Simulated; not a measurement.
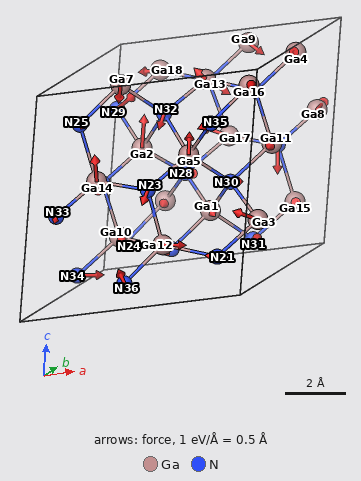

Starting geometry of crystalline GaN (set up in P1) with the computed forces as red arrows. A ball-and-stick model of the cell of the calculation, reduced to other axes, seen slightly off an axis. Lengths and directions refer to the drawn axes.

These are results of an electronic-structure code, DFT PBE, scalar-relativistic, plane waves, PAW, not measurements.

Input
```yaml
crystal:
  lattice:
    - [4.8275357019, 2.787179037, 5.2431089459]
    - [-4.8275357019, 2.787179037, 5.2431089459]
    - [1.0e-10, -5.574358074, 5.2431089459]
  atoms:
    - { symbol: Ga, position: [0.3838752316, 0.3911908985, 0.7208355341] }
    - { symbol: Ga, position: [0.3900642189, 0.723910222, 0.4026717835] }
    - { symbol: Ga, position: [0.7087364207, 0.0509544675, 0.7264846031] }
    - { symbol: Ga, position: [0.3906375734, 0.0524826524, 0.0586775532] }
    - { symbol: Ga, position: [0.7309841213, 0.3827590826, 0.3944879435] }
    - { symbol: Ga, position: [0.0475703022, 0.7247020662, 0.7152634911] }
    - { symbol: Ga, position: [0.728648923, 0.7195029601, 0.0449781181] }
    - { symbol: Ga, position: [0.0662942007, 0.0541587412, 0.3875371456] }
    - { symbol: Ga, position: [0.0517816815, 0.3969995656, 0.0531811192] }
    - { symbol: Ga, position: [0.4355510185, 0.7798561773, 0.7797854321] }
    - { symbol: Ga, position: [0.4401112836, 0.1124431154, 0.4436948477] }
    - { symbol: Ga, position: [0.7771266726, 0.4534752829, 0.7746231682] }
    - { symbol: Ga, position: [0.437387204, 0.4387420391, 0.1211568936] }
    - { symbol: Ga, position: [0.7727858798, 0.7796001595, 0.4560195641] }
    - { symbol: Ga, position: [0.1135978328, 0.1056703553, 0.7784057172] }
    - { symbol: Ga, position: [0.7701193625, 0.1161866101, 0.1094923806] }
    - { symbol: Ga, position: [0.111565294, 0.4320741794, 0.4479175414] }
    - { symbol: Ga, position: [0.1074296235, 0.7710928083, 0.1172776991] }
    - { symbol: "N", position: [0.5057383642, 0.5113081708, 0.8493861142] }
    - { symbol: "N", position: [0.5209403534, 0.8447155947, 0.5139744599] }
    - { symbol: "N", position: [0.8415758499, 0.1762939775, 0.8453040577] }
    - { symbol: "N", position: [0.513052286, 0.1794632769, 0.1845285427] }
    - { symbol: "N", position: [0.8464385435, 0.5157799562, 0.5083018486] }
    - { symbol: "N", position: [0.1806851275, 0.8408182459, 0.8534323201] }
    - { symbol: "N", position: [0.8450679151, 0.8504183837, 0.1792589522] }
    - { symbol: "N", position: [0.1806040839, 0.1802890224, 0.5018642791] }
    - { symbol: "N", position: [0.177498614, 0.5217410344, 0.1762985778] }
    - { symbol: "N", position: [0.2447935379, 0.5700143812, 0.5650962142] }
    - { symbol: "N", position: [0.2282990258, 0.9110927514, 0.2446146617] }
    - { symbol: "N", position: [0.5732845457, 0.2397694419, 0.5679096039] }
    - { symbol: "N", position: [0.221581427, 0.2450777048, 0.9032383062] }
    - { symbol: "N", position: [0.5688120481, 0.5695811993, 0.2271507954] }
    - { symbol: "N", position: [0.8990562492, 0.9069417529, 0.5677869726] }
    - { symbol: "N", position: [0.5687415188, 0.911766413, 0.9042485477] }
    - { symbol: "N", position: [0.9023827613, 0.2303111684, 0.2347282854] }
    - { symbol: "N", position: [0.9094963536, 0.5672557645, 0.9013756596] }
basis:
  ecutwfc: 420
  xc_grid: 2
kpoints:
  mp_grid: { grid: [2, 2, 2], shift: [0.5, 0.5, 0.5] }
hamiltonian:
  xc: pbe
scf:
  occupations: { method: gaussian, width: 0.02 }
output:
  forces: true
  stress: false
  eigenvalues: true
relax:
  adjacent_minimum: "off"
  f_tol: 0.03
  max_steps: 25
```

Launched with:
```bash
dft run input.yaml --threads 8 --pin off --max-ram 16384MiB --backend cpu --events-out ev --progress --plain --runs-dir out
```

Q: Is this structure relaxed? If not, where do the atoms go?

A: It isn't relaxed: the largest force vector, on N atoms, is 2.74 eV/Å. The atoms end up moving mostly along the starting forces (cosine between the two patterns 0.88). The largest move is that of Ga2, 0.12 Å roughly along [0 1 3]. By element the largest moves are Ga 0.12 Å, N 0.11 Å. The lattice vectors keep their values. Some distances before and after: Ga8–N29 1.820 → 1.965 Å, Ga4–N31 2.096 → 1.967 Å, Ga3–N34 1.847 → 1.967 Å, Ga8–N26 1.861 → 1.976 Å. Among the angles between lasting bonds that change: Ga2–N28–Ga17 115.3° → 109.2°, N20–Ga2–N28 114.8° → 109.2°, Ga12–N23–Ga14 104.2° → 109.8°. The space group (tolerance 0.01 Å) goes from P1 (No. 1) to P6_3mc (No. 186). The energy falls by 49.3 meV per atom in 2 accepted moves (3 points after the start). Largest force component: 2.5 eV/Å at the start, 0.025 eV/Å at the end. 1 step only repeated the SCF at the same geometry. The run took 35 s on 8 threads of Arm Neoverse V2, on a shared host, peak memory 1.7 GiB.
